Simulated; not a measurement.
## HgF2: an electron-density study

Space group Fm-3m; the calculation finds a residual pressure of about 6 GPa at this fixed cell.

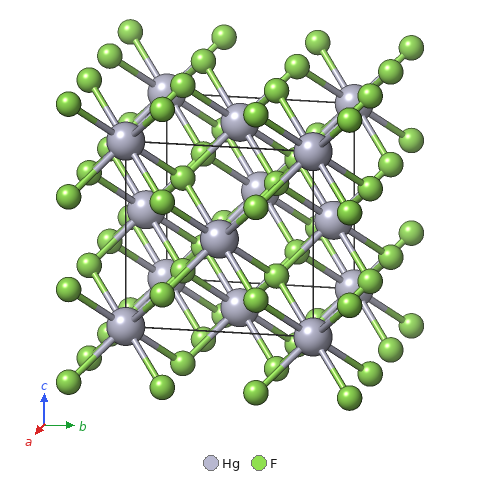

The conventional cell.

The calculation's input:

```
crystal:
  lattice:
    - [0.0, 2.77, 2.77]
    - [2.77, 0.0, 2.77]
    - [2.77, 2.77, 0.0]
  atoms:
    - { symbol: Hg, position: [0.0, 0.0, 0.0] }
    - { symbol: F, position: [0.25, 0.25, 0.25] }
    - { symbol: F, position: [0.75, 0.75, 0.75] }
basis:
  ecutwfc: 500
  fft_grid_basis: typed
kpoints:
  mp_grid: { grid: [10, 10, 10] }
hamiltonian:
  xc: pbe
  pseudopotentials: { kind: paw }
scf:
  occupations: { method: gaussian, width: 0.05 }
output:
  forces: true
  stress: true
  eigenvalues: true
  bader: true
  write_density: true
  volumetric_format: npy
  elf: true
```

Command:

```sh
dft run input.yaml --threads 1 --pin off --max-ram 2560MiB --backend cpu --events-out ev --progress --plain --runs-dir out
```

The picture shows the conventional cell (a = 5.54 Å, b = 5.54 Å, c = 5.54 Å, α = 90.00°, β = 90.00°, γ = 90.00°).

All numbers below come from DFT PBE, scalar-relativistic, plane waves, PAW.

Core electrons are frozen (PAW), so the maps are meaningful between the atoms, not at the nuclei.

### 1. Bonding charge

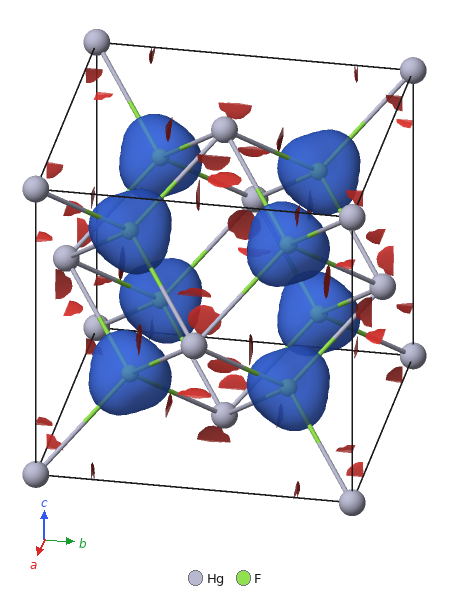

Density of the crystal less the sum of free-atom densities: blue surfaces at +0.08 and red ones at −0.08 e/Å³, in the conventional cell seen at an oblique angle (the regions close to the nuclei are left out). Cores are masked to 0.9 Å (Hg) and 0.6 Å (F).

Q: Read the map: where is density gained and where lost?

A: F–Hg (2.40 Å): Δρ is −0.04 e/Å³ at the midpoint, so little or no bond charge builds up halfway. Over the whole cell, outside the masked cores, the largest gain, 0.12 e/Å³, lies 0.7 Å from a fluorine nucleus, and the largest loss, 0.08 e/Å³, lies 1.0 Å from a mercury nucleus. The rearranged charge, half the integral of |Δρ|, is about 0.24 e an atom. Bader charges: Hg +1.30 and F −0.65 e.

### 2. One group of states

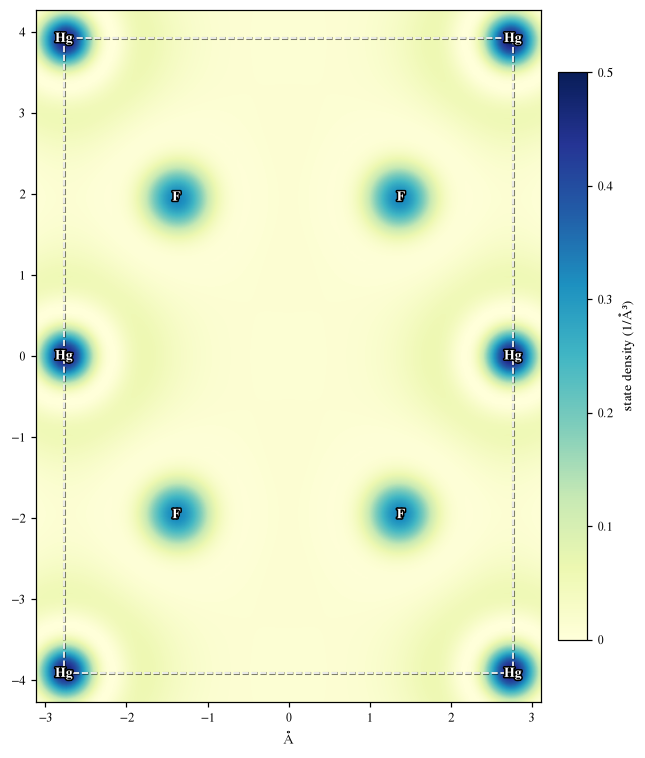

*Density of the Kohn–Sham states from +0.9 to +1.5 eV about the valence-band maximum (the bottom of the conduction band), scaled to one electron a cell: a map on the (101) plane of the conventional cell.*

Q: Describe these states.

A: Löwdin projections on the PAW files' atomic orbitals give Hg 6s (75 %), F 2s (10 %) and F 2p (10 %).
In space (atomic cells sized by Bader volumes) the density divides as Hg about 55 % and F about 45 %. The two measures disagree here: the projection uses a minimal set of atomic orbitals, while the spatial cells share out diffuse density by volume.

### 3. Holes and electrons

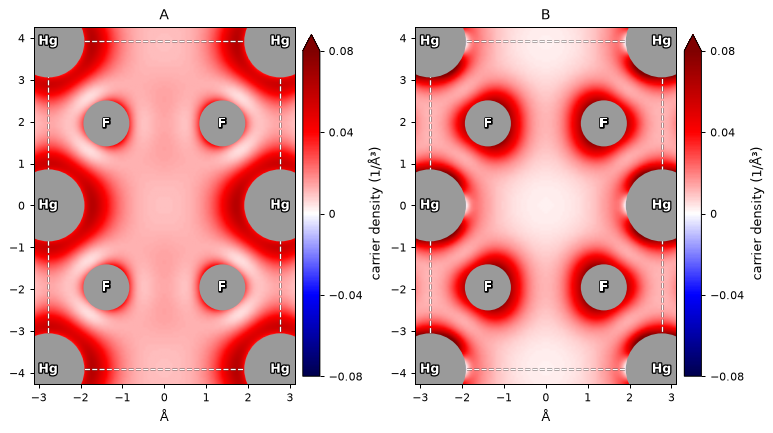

HgF2, doped once with holes and once with electrons (0.2 e in the calculation's cell of 3 atoms, uniform background, atoms fixed). Each panel shows the carrier's density (positive where it sits) on the (011) plane of the conventional cell; grey discs cover the cores. Cores are masked to 0.9 Å (Hg) and 0.6 Å (F). This is very heavy doping.

Q: Tell the hole from the electron.

A: A is the electron: outside the cores it is densest 1.0 Å from a mercury nucleus; it divides as Hg about 50 % and F about 50 %. B is the hole: outside the cores it is densest at the edge of the masked core of Hg; it divides as F about 55 % and Hg about 45 %. Shares are sums over atomic cells sized by the Bader volumes, which fill 40 % (Hg) and 60 % (F) of the cell, so only an excess over these marks a preference; they are shares of the net change, screening included, and the band-edge orbitals themselves can be more concentrated.

### 4. Change of volume

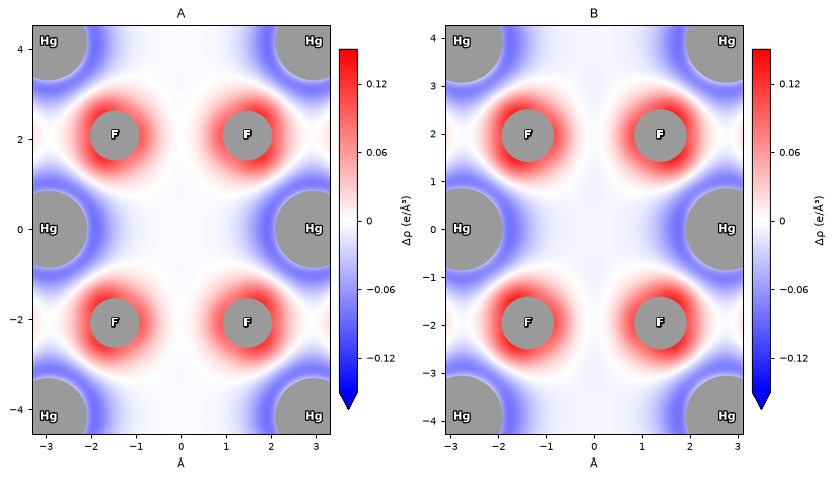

HgF2: deformation density on the (110) plane of the conventional cell at two volumes, with the same fractional coordinates and one colour scale. Grey discs cover the cores.

Q: Which panel is the larger cell, by how much, and what changes?

A: A is the larger cell: A has 120 % of the volume of B.
From B to A, F–Hg goes from 2.40 to 2.55 Å, and Δρ at its midpoint from −0.04 to −0.03 e/Å³.
The pressure is 5.5 GPa in B and −7.9 GPa in A.
Bader charges in B: Hg +1.30 and F −0.65 e; in A: Hg +1.28 and F −0.64 e.
The rearranged charge is 0.24 e an atom in B and 0.26 e in A.

### 5. Putting it together

Charge passes from Hg (Pauling electronegativity 2.00) to F (3.98), the direction that the scale predicts; the Bader charges fall short of whole formal charges, as they usually do. The electron favours Hg (50 % of it on 40 % of the volume), in line with the bottom of the conduction band, which is mainly Hg 6s. A carrier enters the states at the band edge, and screening then spreads part of it over the cell. The two pressures give a mean stiffness −ΔP/Δln V of about 73 GPa over this range, with the atoms held at their fractional positions.

Cost: 5 timed runs behind this (inputs of 3 atoms) took 5.2 to 28 s of wall time each (median 27 s), on one thread of Arm Neoverse N1. The hosts were shared with other jobs. The program was a development build.
